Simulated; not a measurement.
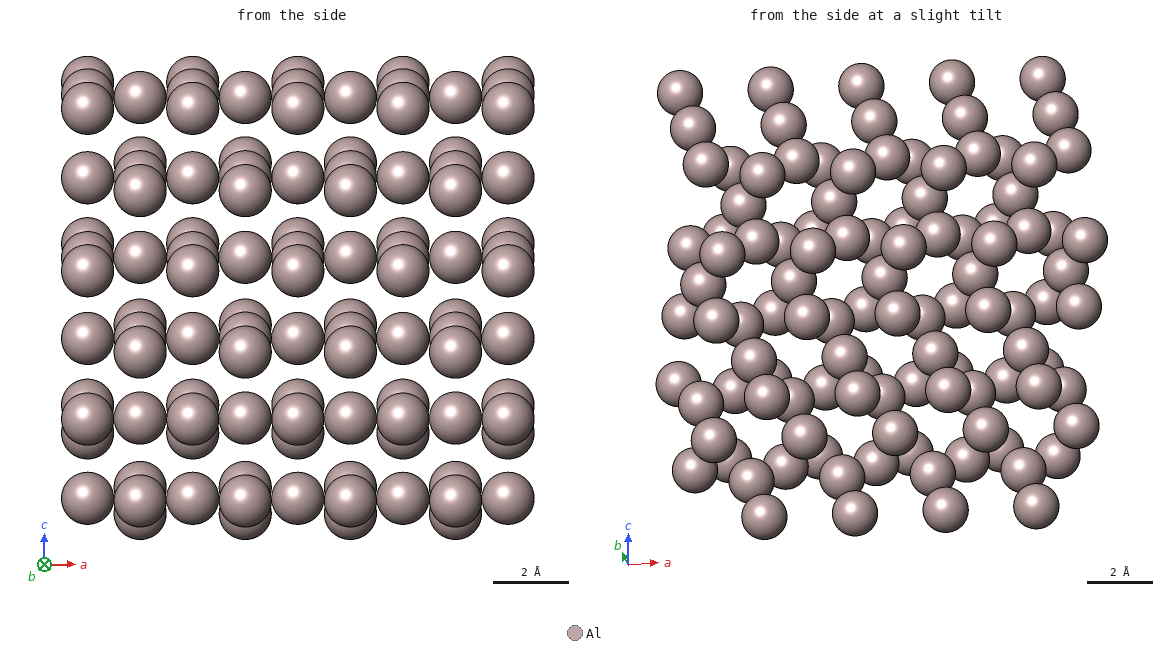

A spheres-only picture of a periodic slab, seen from the side and from the side at a slight tilt. The surface normal points up in side views; the vacuum is left out. 4×1 cells are drawn in the plane, with atoms at the edges repeated.

The cell holds 24 Al. The slab was cut from bulk Al (P6_3/mmc).

Read the thickness off the scale bar.

Answer. About 12 Å from the lowest to the highest atom.

Which surface of the bulk crystal is this?

Answer. (1 0 2).

Computational set-up: unnamed code, DFT r2SCAN, scalar-relativistic, plane waves, PAW, a 500 eV plane-wave basis, a 12×4×1 sampling of the Brillouin zone, Gaussian smearing of 0.1 eV, no spin polarisation.

Estimate the work function for the two faces.

Answer. 4.21 eV on both faces.

The cell started as a structure based on an entry of the Materials Project, from which, or from its relaxed cell, a slab was cut. The atoms were relaxed in a fixed cell with DFT r2SCAN, scalar-relativistic, plane waves, PAW.

The r2SCAN relaxation behind this (24 atoms in its input) needed 13 min on 2 threads of Intel Xeon at 2.5 GHz (Skylake/Cascade Lake), with a peak memory of 3 GiB. The host was shared with other jobs. The program was a development build.
